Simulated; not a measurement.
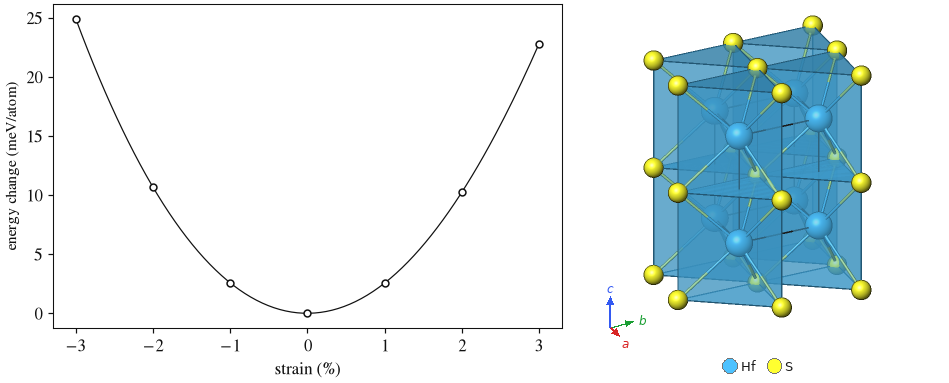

The figure shows the energy change against strain for HfS, space group P-6m2 (No. 187). The cell is drawn beside the plot.

The given structure:
```
CELL_PARAMETERS angstrom
3.39806 0.00000 0.00000
-1.69903 2.94281 0.00000
0.00000 0.00000 3.45186
ATOMIC_POSITIONS crystal
Hf 0.00000 0.00000 0.00000
S 0.66667 0.33333 0.50000
```

How it was computed, with an electronic-structure code: energy, stress and cell of a relaxed crystal along a series of strains, atoms and what the cell freedom names relaxed within the symmetry; stress is positive in compression; plane waves with PAW datasets, Γ-centred k mesh; energies extrapolated to zero smearing. Level: PBE, no spin polarisation.

- wave cutoff: 420 eV
- k mesh: 15×15×12
- occupations: Gaussian
- smearing width: 0.1 eV
- strain kind: biaxial in the ab plane
- cell freedom: length and tilt of c free

From this curve and the settings, what does the calculation give for the volume change, c/a and stress xx at the same points?

The volume change rises from −3.66 % at strain −3 % to 3.85 % at 3 %. The c/a falls from 1.0722 at strain −3 % to 0.9654 at 3 %. The stress xx falls from 8.13 GPa at strain −3 % to −6.85 GPa at 3 %, and changes sign near 0 %.

| strain (%) | volume change (%) | c/a | stress xx (GPa) |
| --- | --- | --- | --- |
| −3 | −3.66 | 1.0722 | 8.13 |
| −2 | −2.43 | 1.0531 | 5.18 |
| −1 | −1.21 | 1.0343 | 2.46 |
| 0 | 0.00 | 1.0158 | 0.00 |
| 1 | 1.24 | 0.9982 | −2.39 |
| 2 | 2.54 | 0.9815 | −4.70 |
| 3 | 3.85 | 0.9654 | −6.85 |

Wall times with 2 atoms in the input: PBE single point, 16 s; PBE cell relaxation (6 runs), 57 to 67 s each. They ran on one thread (processor not recorded). The times give a sense of scale, and aren't a controlled comparison. The program was a development build.
